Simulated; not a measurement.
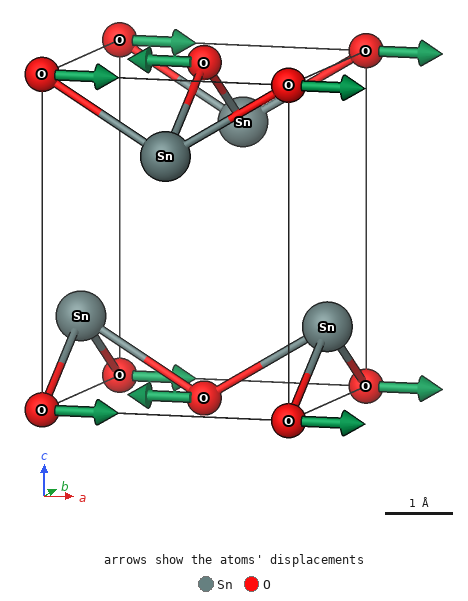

Phonons of a crystal of SnO, at the zone centre. The optical levels lie at 105 (×2), 200, 240 (×2), 326, 370, 429 (×2) cm⁻¹. One mode is drawn. The green arrows are the displacements of the atoms (eigenvector over the root of the mass), of arbitrary overall length and sign. A ball-and-stick model of the cell of the calculation, seen slightly off an axis.

Theory: DFT PBE, scalar-relativistic, plane waves, PAW. Settings: plane-wave cutoff 420 eV; k-point mesh 10 × 10 × 8; occupations fixed; no spin polarisation.

Frequencies are those without the non-analytic (LO–TO) term.

Q: Which of these frequencies is the drawn mode's?

A: The level at 429 cm⁻¹. This is the E_g mode (doubly degenerate; one member of the set is drawn), the highest optical level, Raman-active by symmetry. The Sn atoms hardly move; atoms of one kind move against one another, with no net shift of their sublattice; it stretches short O–Sn bonds (2.25 Å).

Limits of the set-up: without a dispersion correction the spacing of layers or molecules that only dispersion holds together is unreliable.

Cost: the PBE phonon run behind this needed 6.7 min (wall time) on one thread of Intel Xeon 6975P-C (Granite Rapids), with a peak memory of 1.9 GiB. Launch command: `dft run input.yaml --threads 1 --pin off --max-ram 2560MiB --backend cpu --events-out ev --progress --plain --runs-dir out`. The host was shared with other jobs. The program was a development build.
